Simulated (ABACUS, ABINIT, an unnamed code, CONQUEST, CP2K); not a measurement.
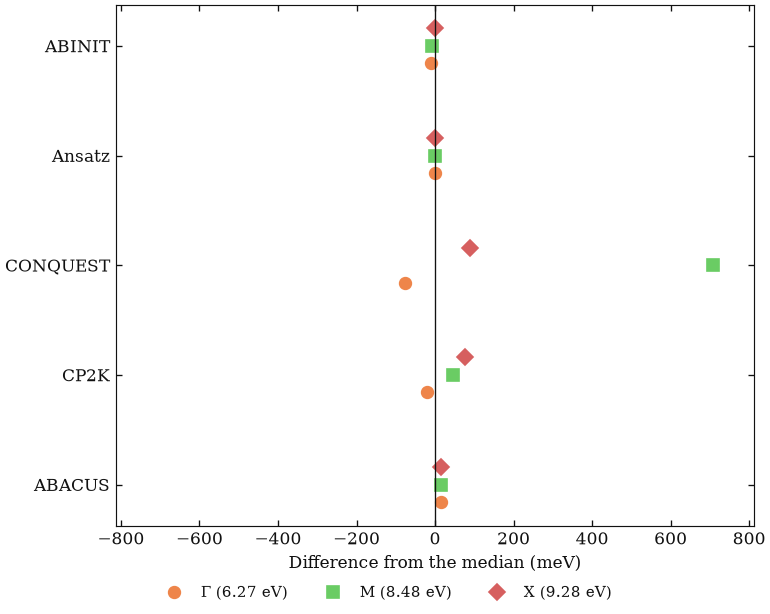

Lowest conduction level at each named k point, counted from the valence-band top at M, for CsCl-type KF, space group Pm-3m (No. 221), 2 atoms in the cell; cubic a = 3.259 Å. Five programs ran PBE (no spin polarisation, no spin-orbit coupling) on the same cell and 8×8×8 k mesh. The plot shows each result less the median of the plane-wave runs, which the legend gives.

Question: How well do the programs agree?

Answer: The plane-wave programs (unnamed code, ABACUS and ABINIT) agree within 26 meV at these points. CP2K departs by up to +76 meV (at X) and CONQUEST departs by up to +707 meV (at M).

```
 program         kind  valence electrons  Γ (eV)  M (eV)  X (eV)
  ABACUS  plane waves                 16   6.288   8.493   9.296
    CP2K  local basis                 16   6.252   8.523   9.358
CONQUEST  local basis                 16   6.196   9.184   9.372
  unnamed  plane waves                 16   6.273   8.477   9.281
  ABINIT  plane waves                 16   6.262   8.469   9.282
```

Settings. PseudoDojo NC SR 0.4.1 PBE standard, 1143 eV cutoff, Fermi-Dirac smearing of 0.05 eV (ABACUS). POTENTIAL_UZH K GTH-PBE-q9, F GTH-PBE-q7; TZVP-MOLOPT-PBE-GTH basis, Fermi-Dirac smearing of 0.05 eV (CP2K 2026.2). PseudoDojo NC PBE, DZP, grid cutoff 150 Ha, Fermi-Dirac smearing of 0.05 eV (CONQUEST 1.3). Unnamed-code PAW, 420 eV cutoff, Fermi-Dirac smearing of 0.05 eV (unnamed code). JTH PAW PBE v2.0, 626 eV cutoff, Fermi-Dirac smearing of 0.05 eV (ABINIT).

LDA, GGA and most meta-GGA functionals understate gaps. The usual form of KF is rocksalt. CP2K and CONQUEST: the basis of atomic orbitals isn't converged, which shifts gaps and empty levels.

Wall times: PBE single point in the unnamed code (2 atoms), 1.1 s on one thread. The hosts were shared, and the unnamed code was a development build.
